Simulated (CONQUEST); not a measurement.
# Run report: TiO, single-point calculation at one volume of an equation of state

The run: single-point calculation at one volume of an equation of state of TiO (6 atoms in the cell). Method and program: Kohn-Sham DFT of a periodic cell, PBEsol, PseudoDojo NC PBEsol, no spin polarisation (CONQUEST 1.3).

The structure derives from a Materials Project entry. It belongs to a series of runs on one base structure; here: volume scaled by 1.0.

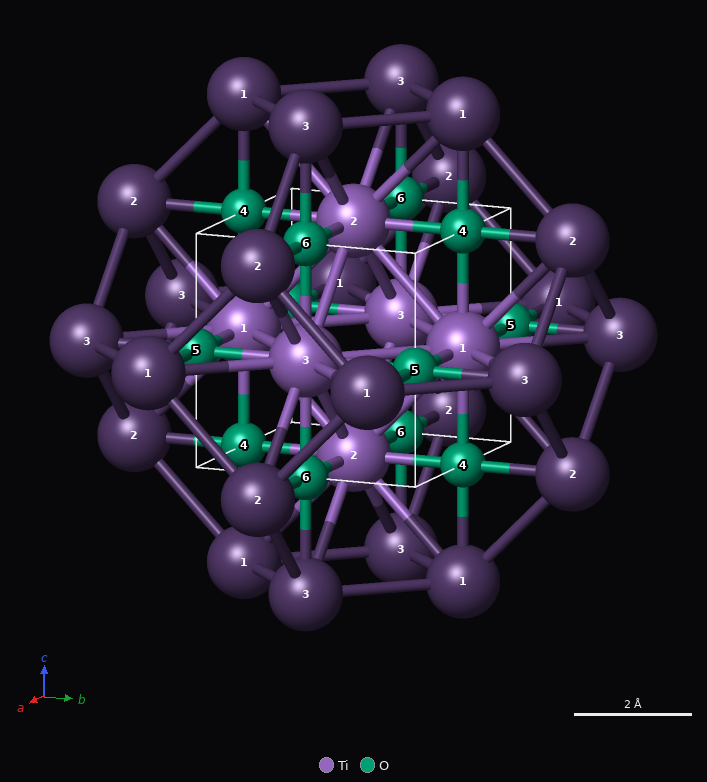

*The input geometry (ball-and-stick view of the cell of the calculation, seen slightly off an axis; neighbours outside the cell are drawn fainter; atoms are numbered from 1 in the order of the input).*

Near neighbours in the crystal (not all of them lie inside the picture): Ti has 4 O at 2.04 Å and 8 Ti at 2.89 Å; O has 4 Ti at 2.04 Å.

Input:
```
IO.Title TiO
IO.Coordinates coords.dat
IO.FractionalAtomicCoords T
IO.Iprint 2
IO.Iprint_init 1
General.NumberOfSpecies 2
General.PseudopotentialType hamann
AtomMove.TypeOfRun static
AtomMove.FullStress T
Grid.PointsAlongX 48
Grid.PointsAlongY 48
Grid.PointsAlongZ 48
DM.SolutionMethod diagon
Diag.MPMesh T
Diag.GammaCentred T
Diag.MPMeshX 7
Diag.MPMeshY 7
Diag.MPMeshZ 7
Diag.kT 0.00183747
minE.SCTolerance 1e-6
SC.MaxIters 100
IO.AtomChargeOutput T
%block ChemicalSpeciesLabel
1 47.880 Ti
2 16.000 O
%endblock
```

Launch command:
```bash
OMP_NUM_THREADS=1 Conquest
```

What the program printed:
```
Simulation cell dimensions:     7.7227 a0 x     7.7227 a0 x     7.7227 a0

      Atomic coordinates (a0)
         Atom         X         Y         Z  Species
            1    3.8613    0.0000    3.8613        1
            2    3.8613    3.8613    0.0000        1
            3    0.0000    3.8613    3.8613        1
            4    3.8613    0.0000    0.0000        2
            5    0.0000    0.0000    3.8613        2
            6    0.0000    3.8613    0.0000        2

         Monkhorst-Pack mesh:   7 x   7 x   7 gamma-centred
        This calculation includes non-local pseudopotentials,
         with a maximum core radius of      8.22691935

    Job title: TiO
    Job to be run: static calculation

    Ground state search:
      Support functions represented with PAO basis
      1:1 PAO to SF mapping
      Non-spin-polarised electrons
      Solving for the K matrix using diagonalisation
      Using Fermi-Dirac smearing

    Integration grid size:     48 x   48 x   48

    Integration grid spacing:  0.161 a0 x 0.161 a0 x 0.161 a0

    Number of species:  2
    --------------------------------------------------------
    |   #  mass (au)  Charge (e)  SF Rad (a0)  NSF  Label  |
    --------------------------------------------------------
    |   1     47.880      12.000        8.527   19  Ti     |
    |   2     16.000       6.000        5.148   13  O      |
    --------------------------------------------------------
          SCF tolerance:                 0.00000100
          SCF iterations:               100

    LibXC version:  6. 2. 2
    Using the GGA functional Perdew, Burke & Ernzerhof SOL
    Using the GGA functional Perdew, Burke & Ernzerhof SOL

           radial cut-off to be used is taken to be max PAO cut-off radius for this species:    8.226919

           greatest ang. mom. for making density from PAOs:  2

           radial cut-off to be used is taken to be max PAO cut-off radius for this species:    4.856058

           greatest ang. mom. for making density from PAOs:  2
    Minimum blocs/proc is     1728. Maximum blocs/proc is     1728
    set_atom_dens: In set_atomic_density, electrons :      54.000000000000
 matrix_size & matrix_size_padH =           96          96

    Screened ion int: energy:    -175.617570785850 Ha

    new_SC_potl: Starting.  Tolerance:  0.10000E-05

    PulayMixSC: Starting Pulay mixing, A_up =  0.500 A_dn =  0.500
    PulayMixSC: Spin non-polarised calculation.
          Harris-Foulkes Energy            :      -227.752159253286322 Ha
          GroundState Energy (E-(1/2)TS)   :      -227.752779437690094 Ha
          Free Energy (E-TS)               :      -227.753399622093895 Ha
          DFT Total Energy                 :      -227.330171330661017 Ha
          Total number of electrons        :        53.999999999999346
    PulayMixSC: Pulay iteration     1 residual:              0.57172E-02
          Harris-Foulkes Energy            :      -227.733009554398450 Ha
          GroundState Energy (E-(1/2)TS)   :      -227.733822765861163 Ha
          Free Energy (E-TS)               :      -227.734635977323904 Ha
          DFT Total Energy                 :      -227.137990485539518 Ha
          Total number of electrons        :        53.999983853258932
    PulayMixSC: Pulay iteration     2 residual:              0.67627E-02
          Harris-Foulkes Energy            :      -227.631193315944870 Ha
          GroundState Energy (E-(1/2)TS)   :      -227.631879680442012 Ha
          Free Energy (E-TS)               :      -227.632566044939125 Ha
          DFT Total Energy                 :      -227.617022162019111 Ha
          Total number of electrons        :        53.999980500258985
    PulayMixSC: Pulay iteration     3 residual:              0.11090E-02
          Harris-Foulkes Energy            :      -227.629564486943480 Ha
          GroundState Energy (E-(1/2)TS)   :      -227.630281385090967 Ha
          Free Energy (E-TS)               :      -227.630998283238455 Ha
          DFT Total Energy                 :      -227.619127208311170 Ha
          Total number of electrons        :        53.999968838374556
    PulayMixSC: Pulay iteration     4 residual:              0.92593E-03
          Harris-Foulkes Energy            :      -227.627199292765624 Ha
          GroundState Energy (E-(1/2)TS)   :      -227.627902058774964 Ha
          Free Energy (E-TS)               :      -227.628604824784333 Ha
          DFT Total Energy                 :      -227.627190149218336 Ha
          Total number of electrons        :        53.999968222108322
    PulayMixSC: Pulay iteration     5 residual:              0.35559E-04
          Harris-Foulkes Energy            :      -227.627194349153854 Ha
          GroundState Energy (E-(1/2)TS)   :      -227.627898390628360 Ha
          Free Energy (E-TS)               :      -227.628602432102838 Ha
          DFT Total Energy                 :      -227.627188853586262 Ha
          Total number of electrons        :        53.999968178809304
    PulayMixSC: Pulay iteration     6 residual:              0.20657E-04
          Harris-Foulkes Energy            :      -227.627193411662006 Ha
          GroundState Energy (E-(1/2)TS)   :      -227.627897364436024 Ha
          Free Energy (E-TS)               :      -227.628601317210041 Ha
          DFT Total Energy                 :      -227.627193384883384 Ha
          Total number of electrons        :        53.999966753618992
    PulayMixSC: Pulay iteration     7 residual:              0.19475E-05
          Harris-Foulkes Energy            :      -227.627192883805918 Ha
          GroundState Energy (E-(1/2)TS)   :      -227.627896776378378 Ha
          Free Energy (E-TS)               :      -227.628600668950810 Ha
          DFT Total Energy                 :      -227.627192883483247 Ha
          Total number of electrons        :        53.999967254230221
    PulayMixSC: Pulay iteration     8 residual:              0.20055E-06
    PulayMixSC: Reached SCF tolerance of  0.20055E-06 after      8 iterations
      | Number of electrons      =        53.999967
      |* band energy as 2Tr[K.H] =       -57.116465013920127 Ha
      |  screened ion-ion energy =      -175.617570785850347 Ha
      |  Ha correction           =         0.364187726506512 Ha
      |  XC correction           =         4.742663108857357 Ha
      | GS Energy as E-(1/2)TS   =      -227.627896776378378 Ha
      | Free Energy as E-TS      =      -227.628600668950810 Ha
      |* Harris-Foulkes energy   =      -227.627192883805918 Ha
      |* DFT total energy        =      -227.627192883483247 Ha
      |  estimated accuracy      =        -0.000000000322672 Ha

    force: Forces on atoms (Ha/a0)
    force:  Atom   X              Y              Z
    force:     1  -0.0000000000   0.0000000000   0.0000000000
    force:     2   0.0000000000   0.0000000000   0.0000000000
    force:     3   0.0000000000  -0.0000000000  -0.0000000000
    force:     4   0.0000000000  -0.0000000000  -0.0000000000
    force:     5  -0.0000000000   0.0000000000   0.0000000000
    force:     6  -0.0000000000   0.0000000000   0.0000000000

    force: Maximum force :        0.00000000(Ha/a0) on atom         2 in z direction
    force: Force Residual:        0.00000000 Ha/a0
    force: Total stress:          6.22622369     0.00000000     0.00000000 GPa
                             0.00000000     6.22622387    -0.00000000
                             0.00000000    -0.00000000     6.22622418
    force: Average pressure:     -6.22622392 GPa

    force: Finished force
    get_E_and_F: Change in energy during last step of electronic optimisation:  0.52786E-06

    BIBLIOGRAPHY: Please consider citing the following references in the conquest.bib file

    CONQUEST:         Bowler2002pt, Miyazaki2004, Nakata2020
    Basis:            Bowler2019
    DM:               Bowler:2006xr
    Pseudopotentials: Hamann2013, Bowler2019
    XC references from LibXC:
```

File coords.dat:
```
    7.7226832823     0.0000000000     0.0000000000
    0.0000000000     7.7226832823     0.0000000000
    0.0000000000     0.0000000000     7.7226832823
6
  0.5000000000   0.0000000000   0.5000000000 1 T T T
  0.5000000000   0.5000000000   0.0000000000 1 T T T
  0.0000000000   0.5000000000   0.5000000000 1 T T T
  0.5000000000   0.0000000000   0.0000000000 2 T T T
  0.0000000000   0.0000000000   0.5000000000 2 T T T
  0.0000000000   0.5000000000   0.0000000000 2 T T T
```

Summary:

- outcome: converged
- space group (tolerance 0.01 Å): Pm-3m (221)
- electrons treated: 54
- free energy: −6194.0898 eV
- Fermi energy: −7.440 eV
- gap on the k-point mesh: none (metallic)
- pressure: −6.23 GPa
- largest force (length of the vector): under 0.001 eV/Å
- hardware: 1 thread of AMD EPYC (Zen 3), 32 GiB of memory available, shared host
- wall time: 4.6 min
- peak memory: 1.6 GiB

Notes:

The cell is under a tension of 6.2 GPa at this level, so it is not at its equilibrium volume.
